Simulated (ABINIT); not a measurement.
## Geometry relaxation of Al$_{2}$Ru (part 2 of 2)

Continued. System: Al$_{2}$Ru (I4/mmm, 3 atoms in the cell). Method: Kohn-Sham DFT of a periodic cell, r2SCAN, JTH PAW PBE v2.0, no spin polarisation (ABINIT 10.8.3); cutoff 489.81 eV, 8×8×8 k-mesh, fermi-dirac of 0.05 eV. The structure derives from a Materials Project entry.

Geometry of the input (Å; fractional positions):
```
-1.5604  1.5604  4.2218
1.5604  -1.5604  4.2218
1.5604  1.5604  -4.2218
Ru 0.0000  0.0000  0.0000
Al 0.3408  0.3408  -0.0000
Al 0.6592  0.6592  0.0000
```

## What the program printed, continued
```
--------------------------------------------------------------------------------

 Cartesian components of stress tensor (hartree/bohr^3)
  sigma(1 1)= -1.58050920E-05  sigma(3 2)=  0.00000000E+00
  sigma(2 2)= -1.58050920E-05  sigma(3 1)=  0.00000000E+00
  sigma(3 3)= -7.51705154E-06  sigma(2 1)=  0.00000000E+00

--- !ResultsGS
iteration_state: {dtset: 1, itime: 2, icycle: 1, }
comment   : Summary of ground state results
lattice_vectors:
- [ -2.9517274,   2.9517274,   7.9836301, ]
- [  2.9517274,  -2.9517274,   7.9836301, ]
- [  2.9517274,   2.9517274,  -7.9836301, ]
lattice_lengths: [   9.00909,    9.00909,    9.00909, ]
lattice_angles: [141.749, 141.749,  55.207, ] # degrees, (23, 13, 12)
lattice_volume:   2.7823572E+02
convergence: {deltae: -1.493E-09, res2:  9.102E-08, residm:  1.489E-05, diffor: null, }
etotal    :  -8.12963724E+01
entropy   :   0.00000000E+00
fermie    :   4.33794451E-01
cartesian_stress_tensor: # hartree/bohr^3
- [ -1.58050920E-05,   0.00000000E+00,   0.00000000E+00, ]
- [  0.00000000E+00,  -1.58050920E-05,   0.00000000E+00, ]
- [  0.00000000E+00,   0.00000000E+00,  -7.51705154E-06, ]
pressure_GPa:   3.8372E-01
xred      :
- [  2.0782E-21,   2.0782E-21,   4.1563E-21, Ru]
- [  3.4081E-01,   3.4081E-01,   1.0576E-17, Al]
- [  6.5919E-01,   6.5919E-01,   2.0481E-17, Al]
cartesian_forces: # hartree/bohr
- [ -0.00000000E+00,  -0.00000000E+00,  -0.00000000E+00, ]
- [  4.91537579E-20,   2.11784084E-19,   2.57189208E-04, ]
- [ -4.91537579E-20,  -2.11784084E-19,  -2.57189208E-04, ]
force_length_stats: {min:   0.00000000E+00, max:   2.57189208E-04, mean:   1.71459472E-04, }
...

 Integrated electronic density in atomic spheres:
 ------------------------------------------------
 Atom  Sphere_radius  Integrated_density
    1        2.21047         13.79903551
    2        1.90363          0.78656431
    3        1.90363          0.78656431

---OUTPUT-----------------------------------------------------------------------

 Cartesian coordinates (xcart) [bohr]
  1.22682780323830E-20  1.22682780323830E-20 -4.45323746132805E-36
  1.07167149385364E-16 -4.47300575922872E-17  5.44178842583090E+00
  4.26978545602720E-17  7.82134216573666E-17  1.05254717163286E+01
 Reduced coordinates (xred)
  2.07815229067213E-21  2.07815229067213E-21  4.15630458134427E-21
  3.40809154318377E-01  3.40809154318377E-01  1.05763649136573E-17
  6.59190845681623E-01  6.59190845681623E-01  2.04814436856197E-17
 Cartesian forces (fcart) [Ha/bohr]; max,rms= 2.57189E-04 1.21240E-04 (free atoms)
 -0.00000000000000E+00 -0.00000000000000E+00 -0.00000000000000E+00
  4.91537578676550E-20  2.11784083740481E-19  2.57189208385716E-04
 -4.91537578676550E-20 -2.11784083740481E-19 -2.57189208385716E-04
 Gradient of E wrt nuclear positions in reduced coordinates (gred)
 -0.00000000000000E+00 -0.00000000000000E+00 -0.00000000000000E+00
 -2.05330349802540E-03 -2.05330349802540E-03  2.05330349802540E-03
  2.05330349802540E-03  2.05330349802540E-03 -2.05330349802540E-03
 Scale of Primitive Cell (acell) [bohr]
  9.00909197220006E+00  9.00909197220006E+00  9.00909197220006E+00
 Real space primitive translations (rprimd) [bohr]
 -2.95172738000232E+00  2.95172738000232E+00  7.98363007107975E+00
  2.95172738000232E+00 -2.95172738000232E+00  7.98363007107975E+00
  2.95172738000232E+00  2.95172738000232E+00 -7.98363007107975E+00
 Unitary Cell Volume (ucvol) [Bohr^3]=  2.78235720067003E+02
 Angles (23,13,12)= [degrees]
  1.41748963923911E+02  1.41748963923911E+02  5.52071234701311E+01
 Lengths [Bohr]
  9.00909197220006E+00  9.00909197220006E+00  9.00909197220006E+00
 Stress tensor in cartesian coordinates (strten) [Ha/bohr^3]
 -1.58050919710894E-05  0.00000000000000E+00  0.00000000000000E+00
  0.00000000000000E+00 -1.58050919711033E-05  0.00000000000000E+00
  0.00000000000000E+00  0.00000000000000E+00 -7.51705153702494E-06
 Total energy (etotal) [Ha]= -8.12963724409831E+01

 Difference of energy with previous step (new-old):
           Absolute (Ha)=-1.65799E-05
           Relative     =-2.03944E-07

--- Iteration: ( 3/60) Internal Cycle: (1/1)
--------------------------------------------------------------------------------

---SELF-CONSISTENT-FIELD CONVERGENCE--------------------------------------------

--- !BeginCycle
iteration_state: {dtset: 1, itime: 3, icycle: 1, }
solver: {iscf: 17, nstep: 100, nline: 4, wfoptalg: 10, }
tolerances: {tolvrs: 1.00E-07, }
...

     iter   Etot(hartree)      deltaE(h)  residm     nres2
 ETOT  1  -81.296712767517    -8.130E+01 4.324E-05 2.243E-01
 ETOT  2  -81.296772182012    -5.941E-05 2.378E-05 3.452E-01
 ETOT  3  -81.296351405897     4.208E-04 8.352E-05 4.001E-03
 ETOT  4  -81.296376742002    -2.534E-05 2.160E-05 3.330E-04
 ETOT  5  -81.296376803060    -6.106E-08 6.677E-06 3.579E-05
 ETOT  6  -81.296376791647     1.141E-08 2.361E-05 6.358E-07
 ETOT  7  -81.296376792253    -6.062E-10 7.608E-06 6.339E-08

 At SCF step    7       nres2   =  6.34E-08 < tolvrs=  1.00E-07 =>converged.

Result for kinetic energy density :

--------------------------------------------------------------------------------
 Total kinetic energy density [Ha/Bohr^3]
)     Maximum=    6.5214E-01  at reduced coord.    0.9630    0.9630    0.0000
)     Minimum=    7.8300E-03  at reduced coord.    0.2222    0.2222    0.0000
   Integrated=    1.3496E+01
--------------------------------------------------------------------------------

 Cartesian components of stress tensor (hartree/bohr^3)
  sigma(1 1)= -1.11686176E-06  sigma(3 2)=  0.00000000E+00
  sigma(2 2)= -1.11686176E-06  sigma(3 1)=  0.00000000E+00
  sigma(3 3)=  3.39418219E-06  sigma(2 1)=  0.00000000E+00

--- !ResultsGS
iteration_state: {dtset: 1, itime: 3, icycle: 1, }
comment   : Summary of ground state results
lattice_vectors:
- [ -2.9543247,   2.9543247,   7.9870083, ]
- [  2.9543247,  -2.9543247,   7.9870083, ]
- [  2.9543247,   2.9543247,  -7.9870083, ]
lattice_lengths: [   9.01379,    9.01379,    9.01379, ]
lattice_angles: [141.735, 141.735,  55.229, ] # degrees, (23, 13, 12)
lattice_volume:   2.7884353E+02
convergence: {deltae: -6.062E-10, res2:  6.339E-08, residm:  7.608E-06, diffor: null, }
etotal    :  -8.12963768E+01
entropy   :   0.00000000E+00
fermie    :   4.32584776E-01
cartesian_stress_tensor: # hartree/bohr^3
- [ -1.11686176E-06,   0.00000000E+00,   0.00000000E+00, ]
- [  0.00000000E+00,  -1.11686176E-06,   0.00000000E+00, ]
- [  0.00000000E+00,   0.00000000E+00,   3.39418219E-06, ]
pressure_GPa:  -1.1381E-02
xred      :
- [  2.1205E-21,   2.1205E-21,   4.2411E-21, Ru]
- [  3.4084E-01,   3.4084E-01,   1.0620E-17, Al]
- [  6.5916E-01,   6.5916E-01,   2.0438E-17, Al]
cartesian_forces: # hartree/bohr
- [ -0.00000000E+00,   1.80700362E-20,  -0.00000000E+00, ]
- [ -7.99538428E-20,  -6.84095029E-20,   2.15100817E-04, ]
- [  7.99538428E-20,   5.03394667E-20,  -2.15100817E-04, ]
force_length_stats: {min:   1.80700362E-20, max:   2.15100817E-04, mean:   1.43400544E-04, }
...

 Integrated electronic density in atomic spheres:
 ------------------------------------------------
 Atom  Sphere_radius  Integrated_density
    1        2.21047         13.78813369
    2        1.90363          0.78625781
    3        1.90363          0.78625781

---OUTPUT-----------------------------------------------------------------------

 Cartesian coordinates (xcart) [bohr]
  1.25295679685481E-20  1.25295679685481E-20  3.89668324773296E-36
 -2.33741426360199E-17  8.61227125391461E-17  5.44456106299201E+00
 -2.70913443145896E-16  3.91674841920756E-16  1.05294555936145E+01
 Reduced coordinates (xred)
  2.12054686633966E-21  2.12054686633966E-21  4.24109373267931E-21
  3.40838574294354E-01  3.40838574294354E-01  1.06197822310699E-17
  6.59161425705647E-01  6.59161425705647E-01  2.04380714793711E-17
 Cartesian forces (fcart) [Ha/bohr]; max,rms= 2.15101E-04 1.01399E-04 (free atoms)
 -0.00000000000000E+00  1.80700362080917E-20 -0.00000000000000E+00
 -7.99538428388105E-20 -6.84095029131815E-20  2.15100816552763E-04
  7.99538428388105E-20  5.03394667050897E-20 -2.15100816552763E-04
 Gradient of E wrt nuclear positions in reduced coordinates (gred)
 -5.33847542955330E-20  5.33847542955330E-20 -5.33847542955330E-20
 -1.71801201323174E-03 -1.71801201323174E-03  1.71801201323174E-03
  1.71801201323174E-03  1.71801201323174E-03 -1.71801201323174E-03
 Scale of Primitive Cell (acell) [bohr]
  9.01378782199124E+00  9.01378782199124E+00  9.01378782199124E+00
 Real space primitive translations (rprimd) [bohr]
 -2.95432469978269E+00  2.95432469978269E+00  7.98700832830324E+00
  2.95432469978269E+00 -2.95432469978269E+00  7.98700832830324E+00
  2.95432469978269E+00  2.95432469978269E+00 -7.98700832830324E+00
 Unitary Cell Volume (ucvol) [Bohr^3]=  2.78843534784294E+02
 Angles (23,13,12)= [degrees]
  1.41734717099071E+02  1.41734717099071E+02  5.52286050849090E+01
 Lengths [Bohr]
  9.01378782199124E+00  9.01378782199124E+00  9.01378782199124E+00
 Stress tensor in cartesian coordinates (strten) [Ha/bohr^3]
 -1.11686176078405E-06  0.00000000000000E+00  0.00000000000000E+00
  0.00000000000000E+00 -1.11686176078839E-06  0.00000000000000E+00
  0.00000000000000E+00  0.00000000000000E+00  3.39418218789529E-06
 Total energy (etotal) [Ha]= -8.12963767922532E+01

 Difference of energy with previous step (new-old):
           Absolute (Ha)=-4.35127E-06
           Relative     =-5.35235E-08

 At Broyd/MD step   3, gradients are converged :
  max grad (force/stress) = 3.3942E-04 < tolmxf= 5.0000E-04 ha/bohr (free atoms)

================================================================================

 ----iterations are completed or convergence reached----

 Mean square residual over all n,k,spin=   26.599E-09; max=  76.077E-07
 reduced coordinates (array xred) for    3 atoms
       0.000000000000      0.000000000000      0.000000000000
       0.340838574294      0.340838574294      0.000000000000
       0.659161425706      0.659161425706      0.000000000000
 rms dE/dt=  1.4028E-03; max dE/dt=  1.7180E-03; dE/dt below (all hartree)
    1       0.000000000000      0.000000000000      0.000000000000
    2      -0.001718012013     -0.001718012013      0.001718012013
    3       0.001718012013      0.001718012013     -0.001718012013

 cartesian coordinates (angstrom) at end:
    1      0.00000000000000     0.00000000000000     0.00000000000000
    2     -0.00000000000000     0.00000000000000     2.88113763595059
    3     -0.00000000000000     0.00000000000000     5.57194793957583

 cartesian forces (hartree/bohr) at end:
    1     -0.00000000000000     0.00000000000000    -0.00000000000000
    2     -0.00000000000000    -0.00000000000000     0.00021510081655
    3      0.00000000000000     0.00000000000000    -0.00021510081655
 frms,max,avg= 1.0139950E-04 2.1510082E-04   0.000E+00  0.000E+00  0.000E+00 h/b

 cartesian forces (eV/Angstrom) at end:
    1     -0.00000000000000     0.00000000000000    -0.00000000000000
    2     -0.00000000000000    -0.00000000000000     0.01106092871049
    3      0.00000000000000     0.00000000000000    -0.01106092871049
 frms,max,avg= 5.2141718E-03 1.1060929E-02   0.000E+00  0.000E+00  0.000E+00 e/A
 length scales=  9.013787821991  9.013787821991  9.013787821991 bohr
              =  4.769891096077  4.769891096077  4.769891096077 angstroms
 Fermi (or HOMO) energy (eV) =  11.77123   Average Vxc (eV)= -12.13916
 Eigenvalues (   eV  ) for nkpt=  59  k points:
 kpt#   1, nband= 15, wtk=  0.00195, kpt=  0.0000  0.0000  0.0000 (reduced coord)
 -63.12273  -32.36737  -32.36737  -32.28923    0.14390    5.96318    7.80114    9.52638
   9.52638    9.65920   10.56519   14.21606   16.57116   18.19531   18.19598
 prteigrs : prtvol=0 or 1, do not print more k-points.

--- !EnergyTerms
iteration_state     : {dtset: 1, itime: 3, icycle: 1, }
comment             : Components of total free energy in Hartree
kinetic             :  1.34957442891619E+01
hartree             :  2.83000315105589E+01
xc                  : -5.88117950205840E+00
Ewald energy        : -6.87391300484496E+01
psp_core            :  1.96097683418256E+00
local_psp           : -7.65769366974530E+01
PAW spherical_terms :  2.61441964690057E+01
internal            : -8.12962971450520E+01
'-kT*entropy'       : -8.67625672675057E-05
total_energy        : -8.12963839076193E+01
total_energy_eV     : -2.21218730291178E+03
...

--- !EnergyTermsDC
iteration_state     : {dtset: 1, itime: 3, icycle: 1, }
comment             : '"Double-counting" decomposition of free energy'
band_energy         : -7.85160325024222E+00
Ewald energy        : -6.87391300484496E+01
psp_core            :  1.96097683418256E+00
xc_dc               : -2.66548863342480E+01
PAW spherical_terms :  1.99883527690714E+01
internal            : -8.12962900296859E+01
'-kT*entropy'       : -8.67625672675057E-05
total_energy_dc     : -8.12963767922532E+01
total_energy_dc_eV  : -2.21218710929281E+03
...

--- !EnergyTermsWithPAWCore
iteration_state     : {dtset: 1, itime: 3, icycle: 1, }
comment             : 'Components of total free energy, including PAW core contributions'
Total energy        : -5.01746979980513E+03
Total energy DC     : -5.01746979268976E+03
Total energy (eV)   : -1.36532308700042E+05
Total energy DC (eV): -1.36532308506423E+05
...

 rms coord change=  2.7176E-05   atom, delta coord (reduced):
     1        0.000000000000      0.000000000000      0.000000000000
     2        0.000040764299      0.000040764299      0.000000000000
     3       -0.000040764299     -0.000040764299     -0.000000000000

 Cartesian components of stress tensor (hartree/bohr^3)
  sigma(1 1)= -1.11686176E-06  sigma(3 2)=  0.00000000E+00
  sigma(2 2)= -1.11686176E-06  sigma(3 1)=  0.00000000E+00
  sigma(3 3)=  3.39418219E-06  sigma(2 1)=  0.00000000E+00

-Cartesian components of stress tensor (GPa)         [Pressure= -1.1381E-02 GPa]
- sigma(1 1)= -3.28592075E-02  sigma(3 2)=  0.00000000E+00
- sigma(2 2)= -3.28592075E-02  sigma(3 1)=  0.00000000E+00
- sigma(3 3)=  9.98602876E-02  sigma(2 1)=  0.00000000E+00

== END DATASET(S) ==============================================================
================================================================================

 -outvars: echo values of variables after computation  --------
            acell      9.0137878220E+00  9.0137878220E+00  9.0137878220E+00 Bohr
           etotal     -8.1296376792E+01
            fcart     -0.0000000000E+00  1.8070036208E-20 -0.0000000000E+00
                      -7.9953842839E-20 -6.8409502913E-20  2.1510081655E-04
                       7.9953842839E-20  5.0339466705E-20 -2.1510081655E-04
            rprim     -3.2775618398E-01  3.2775618398E-01  8.8608790067E-01
                       3.2775618398E-01 -3.2775618398E-01  8.8608790067E-01
                       3.2775618398E-01  3.2775618398E-01 -8.8608790067E-01
           strten     -1.1168617608E-06 -1.1168617608E-06  3.3941821879E-06
                       0.0000000000E+00  0.0000000000E+00  0.0000000000E+00
           xangst      6.6303618269E-21  6.6303618269E-21  2.0620359714E-36
                      -1.2369063599E-17  4.5574176786E-17  2.8811376360E+00
                      -1.4336122014E-16  2.0726540029E-16  5.5719479396E+00
             xred      2.1205468663E-21  2.1205468663E-21  4.2410937327E-21
                       3.4083857429E-01  3.4083857429E-01  1.0619782231E-17
                       6.5916142571E-01  6.5916142571E-01  2.0438071479E-17
 Calculation completed.
```

## Trajectory as extended XYZ (Å, eV, eV/Å), 3 frames, from step=0 to step=2
```
3
Lattice="-1.5604 1.5604 4.2218 1.5604 -1.5604 4.2218 1.5604 1.5604 -4.2218" Properties=species:S:1:pos:R:3:forces:R:3 step=0 energy=-2212.18654
Ru    0.0000    0.0000    0.0000    0.0000   0.0000   0.0000
Al    0.0000    0.0000    2.8776    0.0000   0.0000   0.0093
Al    0.0000    0.0000    5.5660    0.0000   0.0000  -0.0093
3
Lattice="-1.5620 1.5620 4.2248 1.5620 -1.5620 4.2248 1.5620 1.5620 -4.2248" Properties=species:S:1:pos:R:3:forces:R:3 step=1 energy=-2212.18699
Ru    0.0000    0.0000    0.0000    0.0000   0.0000   0.0000
Al    0.0000    0.0000    2.8797    0.0000   0.0000   0.0132
Al    0.0000    0.0000    5.5698    0.0000   0.0000  -0.0132
3
Lattice="-1.5634 1.5634 4.2265 1.5634 -1.5634 4.2265 1.5634 1.5634 -4.2265" Properties=species:S:1:pos:R:3:forces:R:3 step=2 energy=-2212.18711
Ru    0.0000    0.0000    0.0000    0.0000   0.0000   0.0000
Al    0.0000    0.0000    2.8811    0.0000   0.0000   0.0111
Al    0.0000    0.0000    5.5719    0.0000   0.0000  -0.0111
```

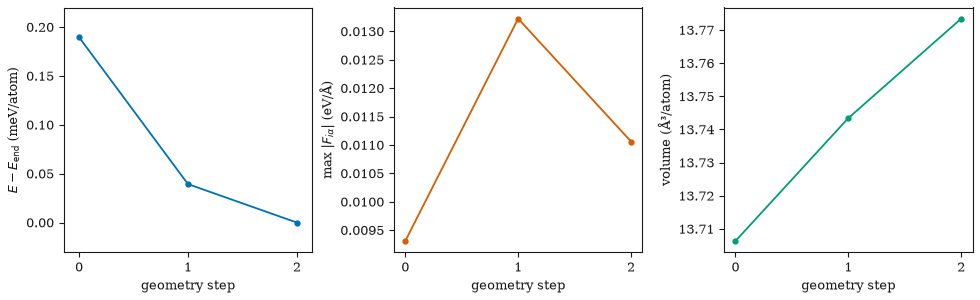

Figure 1. Progress of the relaxation, step by step (steps are counted from 0). No atom moves by more than 0.005 Å relative to the cell. Over 2 geometry steps the energy falls by 0.2 meV per atom. Largest force component: 0.0093 eV/Å at the start, 0.011 eV/Å at the end.

## Summary

- outcome: converged
- space group (tolerance 0.01 Å): I4/mmm (139)
- electrons treated: 22
- free energy: −2212.1871 eV
- Fermi energy: 11.771 eV
- gap on the k-point mesh: none (metallic)
- pressure: −0.01 GPa
- final volume: 41.32 Å³
- largest force (length of the vector) at the end: 0.011 eV/Å
- final cell: a = 4.770 Å, b = 4.770 Å, c = 4.770 Å, α = 141.73°, β = 141.73°, γ = 55.23°
- wall time: 2.4 min (CPU time 9.7 min)
- peak memory: 0.72 GiB

Hardware: 4 MPI ranks of Arm Neoverse V2. The host was shared with other jobs.
